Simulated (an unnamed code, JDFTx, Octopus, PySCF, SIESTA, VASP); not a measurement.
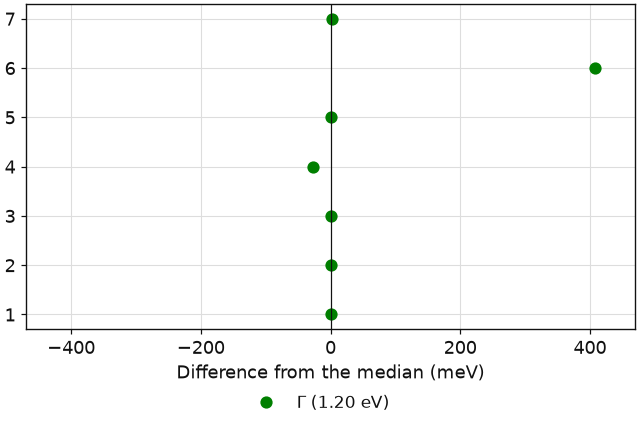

Lowest conduction level at Γ, counted from the valence-band top at Γ, for zincblende AgI, space group F-43m (No. 216), 2 atoms in the primitive cell; cubic a = 6.473 Å. Seven runs by six programs used PBEsol (no spin polarisation, no spin-orbit coupling) on the same cell and 7×7×7 k mesh. The plot shows each result less the median of the plane-wave, real-space and all-electron runs, which the legend gives.

The programs are the unnamed code, unnamed-code LAPW, JDFTx, Octopus, PySCF, SIESTA and VASP. Which number lies farthest out, and which program is it likely to be?

Number 6, off by +408 meV at Γ; it is SIESTA (local basis). The numbers: 1 Octopus; 2 unnamed-code LAPW; 3 the unnamed code; 4 PySCF; 5 JDFTx; 6 SIESTA; 7 VASP.

The plane-wave, real-space and all-electron programs (unnamed code, unnamed-code LAPW, VASP, JDFTx and Octopus) agree within 4 meV at this point; some share their pseudopotentials, which pulls the median their way; their potentials differ as well, also in the shells treated as valence. PySCF departs by −27 meV (at Γ) and SIESTA departs by +408 meV (at Γ).

| program | kind | valence electrons | Γ (eV) |
| --- | --- | --- | --- |
| Octopus | real-space grid | 26 | 1.198 |
| unnamed-code LAPW | all-electron | – | 1.198 |
| unnamed code | plane waves | 36 | 1.199 |
| PySCF | local basis | 18 | 1.171 |
| JDFTx | plane waves | 26 | 1.198 |
| SIESTA | local basis | 26 | 1.606 |
| VASP | plane waves | 18 | 1.201 |

Settings. pseudodojo_pbesol (PseudoDojo 0.4, PBEsol), Fermi-Dirac smearing of 0.05 eV (Octopus 16.4). all-electron LAPW, Fermi-Dirac smearing of 0.05 eV (unnamed code). Unnamed-code PAW, 420 eV cutoff, Fermi-Dirac smearing of 0.05 eV (unnamed code). DZVP-MOLOPT-SR/GTH-PBE (potentials made for PBE), 7×7×7 k mesh in the self-consistent step, Fermi-Dirac smearing of 0.05 eV (PySCF 2.14.0). PseudoDojo-SR-PBEsol-0.4.1-standard with smoothed tails, 1116 eV cutoff, Fermi-Dirac smearing of 0.05 eV (JDFTx). PseudoDojo 0.4 standard (PBEsol files), Fermi-Dirac smearing of 0.05 eV (SIESTA). VASP PAW PBE potentials, release 64 (I, Ag), 520 eV cutoff, Fermi-Dirac smearing of 0.05 eV (VASP 6.6.1).

Spin-orbit coupling is left out, which matters for I. LDA, GGA and most meta-GGA functionals understate gaps. The unnamed code and VASP: the PAW data sets were made with another functional. PySCF and SIESTA: the basis of atomic orbitals isn't converged, which shifts gaps and empty levels. PySCF: the potentials were made for another functional.

Wall-clock times with 2 atoms in the input: PBEsol single point in the unnamed code (2 runs), 2.8 to 23 s each on one thread. They ran on various Arm Neoverse and Intel Xeon processors. The hosts were shared, and the unnamed code was a development build.
